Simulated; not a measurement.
System: BaO₂, space group I4/mmm (No. 139).

Input file:
```
crystal:
  lattice:
    - [-1.9008, 1.9008, 3.3893]
    - [1.9008, -1.9008, 3.3893]
    - [1.9008, 1.9008, -3.3893]
  atoms:
    - { symbol: Ba, position: [0.0, 0.0, 0.0] }
    - { symbol: O, position: [0.6093, 0.6093, 0.0] }
    - { symbol: O, position: [0.3907, 0.3907, 0.0] }
hamiltonian:
  xc: pbesol
  pseudopotentials: { kind: paw }
kpoints:
  mp_grid: { grid: [7, 7, 7] }
scf:
  occupations: { method: fixed }
phonons:
  method: dfpt
  dielectric: true
  rigid_motions: translations
```

Run as:
```bash
dft run input.yaml --threads 2 --pin off --max-ram 5632MiB --backend cpu --events-out ev --progress --plain --runs-dir out
```

How it was computed, with an electronic-structure code: Born effective charges by linear response at the zone centre, in units of the proton charge, Cartesian axes of the given cell; plane-wave DFT, no spin polarisation. Level: PBEsol.

```json
{"setting": "k mesh", "value": "7×7×7"}
{"setting": "occupations", "value": "fixed"}
{"setting": "potentials", "value": "built-in PAW"}
{"setting": "wave cutoff", "value": "420 eV"}
{"setting": "density cutoff", "value": "1680 eV"}
{"setting": "program settings", "value": "xc grid level 2, xc grid task dfpt_response"}
```

What does the calculation give for the mean Born effective charge of each atom? The cases: Ba; O 1; O 2.

The largest in size is that of Ba, 2.91 e, and the charges add up to 0.00 e. The diagonal components of each atom differ by at most 0.06 e. The Born charge xx, in e, is 2.926 for Ba, −1.463 for O 1 and −1.463 for O 2. The Born charge zz, in e, is 2.869 for Ba, −1.434 for O 1 and −1.434 for O 2.

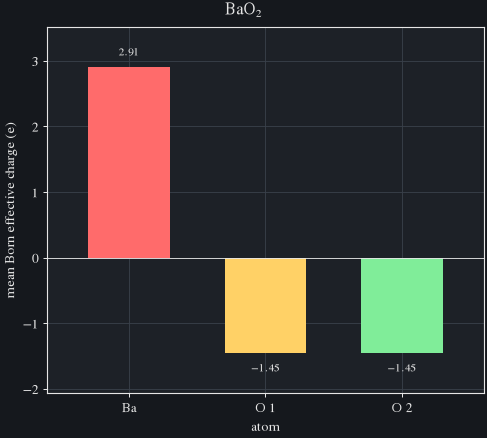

Limits of the calculation: spin-orbit coupling left out, heavy elements.
